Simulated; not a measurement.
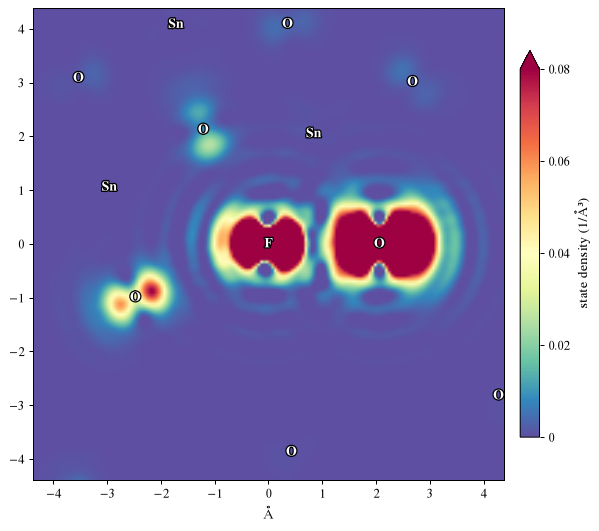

The picture shows: Interstitial F in SnO2 (48-site supercell, relaxed). Density of the Kohn–Sham states between +0.46 and +0.55 eV from the Fermi level (set midway between the highest filled and lowest empty level), scaled to one electron: a map on a plane through the defect site (centre) and two of its neighbours; periodic copies of the defect may show near the edges.

Host space group I4_1/amd; k mesh 2×2×1, Gaussian smearing of 0.05 eV; spin-polarised. The F atom has relaxed 1.1 Å away from where it was put; distances are from its end position. The host cell comes from a database of computed structures, not from a measurement. Periodic copies of the defect are only 8.1 Å apart, so its states may overlap. The defect started at one place with small seeded moments; other sites and spin states weren't tried.

Computed with DFT PBE, scalar-relativistic, plane waves, PAW.

In a PAW calculation such maps are meaningful between the atoms, not at the nuclei.

**Describe this state.**

The state is localised: about 90 % of it stands above the even share that like atoms far from the site hold, and about 90 % lies on the eleven atoms within 2.8 Å of the site, out of 49. The largest shares are on one O atom 2.1 Å from the site (55 %) and the F atom at the site (25 %).
- Shares are sums over atomic cells sized by the Bader volumes.
- Projected on a minimal set of atomic orbitals, a measure other than the cells, its character is O 2p (70 %) and F 2p (25 %).
- The window holds 1 spin-orbital, empty, all of one spin.
- The perfect supercell's gap on this k mesh is 1.7 eV (semilocal functionals narrow gaps, and a coarse mesh can miss the band edges).

Run times: 4 timed runs behind this (inputs of 48 to 49 atoms) took 5.3 s to 3.5 min of wall time each, on 4 threads of Intel Xeon 6975P-C (Granite Rapids). Launch command: `dft run input.yaml --threads 4 --pin off --max-ram 10240MiB --backend cpu --events-out ev --progress --plain --runs-dir out`. The machines were shared with other jobs. The program was a development build.
